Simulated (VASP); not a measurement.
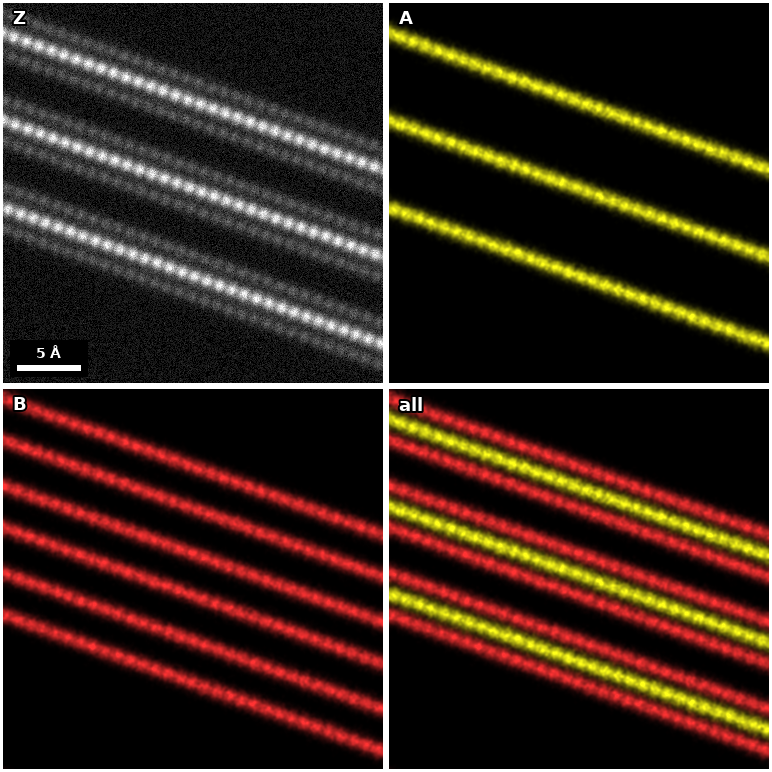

MoS2 (P-6m2, No. 187) along [310]. Panel Z: The image is simulated as a sum over atoms of Z^1.7, blurred by a 0.71 Å probe (no channelling). The probe carries 25 % of its weight in a tail 2.5 times as wide. The display is stretched by a gamma of 0.65; percentages refer to the linear signal. Shot noise was added. The other panels are simulated element maps (the number of atoms of one element along the beam, blurred by 0.9 Å, with counting noise; each on its own scale, no channelling); the last overlays them. Structure used: a cell listed in the Materials Project, as set up for an electronic-structure calculation.

```
Mo S
1.0
     3.18402    0.00000    0.00000
    -1.59201    2.75744    0.00000
     0.00000    0.00000   28.38732
Mo S
3 6
Direct
  0.00000 0.00000 0.22816
  0.00000 0.00000 0.77184
  0.33333 0.66667 0.00000
  0.33333 0.66667 0.17349
  0.33333 0.66667 0.71719
  0.00000 0.00000 0.94533
  0.33333 0.66667 0.28281
  0.33333 0.66667 0.82651
  0.00000 0.00000 0.05467
```

Question: Which element does each lettered map show?

Answer: A: Mo, B: S. The projected cell (1.04 × 28.39 Å, 90°) holds 9 columns: 6 of S and 3 of Mo. No column is shared by two of the mapped elements.

The PBE single point behind this (9 atoms in its input) took 2.5 min of wall time on one MPI rank of Intel Xeon 6975P-C (Granite Rapids). Launch command: `mpirun -np 1 vasp_std > vasp.out`. The host was shared with other jobs, which can slow a run.
